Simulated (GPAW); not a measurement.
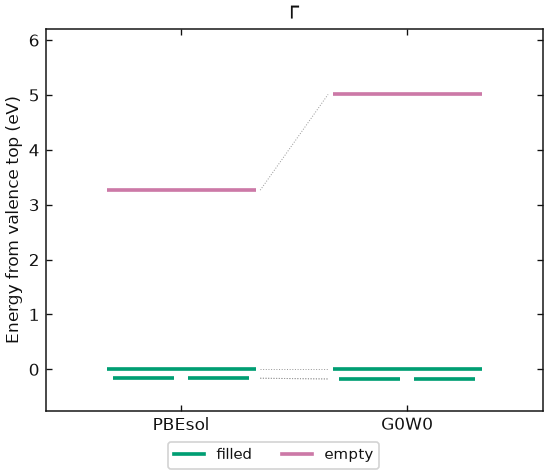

Levels at Γ in PBEsol and in G0W0, each set counted from its own valence top. Degenerate partners of corrected states are drawn at the same energy.

System: wurtzite MgS, space group P6_3mc, 4 atoms in the cell; a = 4.035 Å, c = 6.432 Å (hexagonal axes). Starting point: PBEsol, PAW data sets generated in the run's folder for this functional, no spin polarisation, no spin-orbit coupling, 4×4×2 k mesh, 600 eV cutoff, Fermi-Dirac smearing of 0.001 eV (GPAW 26.7.0). Many-body step: G0W0 with response cutoff 100 eV, frequency model plasmon pole and response bands 205, extrapolated in the response cutoff.

**By how much does the gap open?**

Over the k points that were corrected, the smallest gap goes from 3.27 eV in PBEsol (direct at Γ) to 5.01 eV in G0W0 (direct at Γ), a change of +1.74 eV (+53 %).

**What are the quasiparticle weights at the band edges?**

The quasiparticle weight (renormalisation factor) lies between 0.78 and 0.82 for the top filled and first empty levels.

| k point | PBEsol direct gap (eV) | G0W0 direct gap (eV) |
| --- | --- | --- |
| Γ | 3.27 | 5.01 |

The k mesh is coarse (spacing up to 0.49 Å⁻¹), so the values aren't converged. The quasiparticle gap is taken among the few k points that were corrected. The long-wavelength limit can be off by a per cent or two. The usual form of MgS is rocksalt. The mesh is finite, so these values aren't fully converged.

Timing: the GPAW run behind this (4 atoms in its input) needed 8.2 min on one thread of Arm Neoverse V2. The host was shared, so the time is rough.
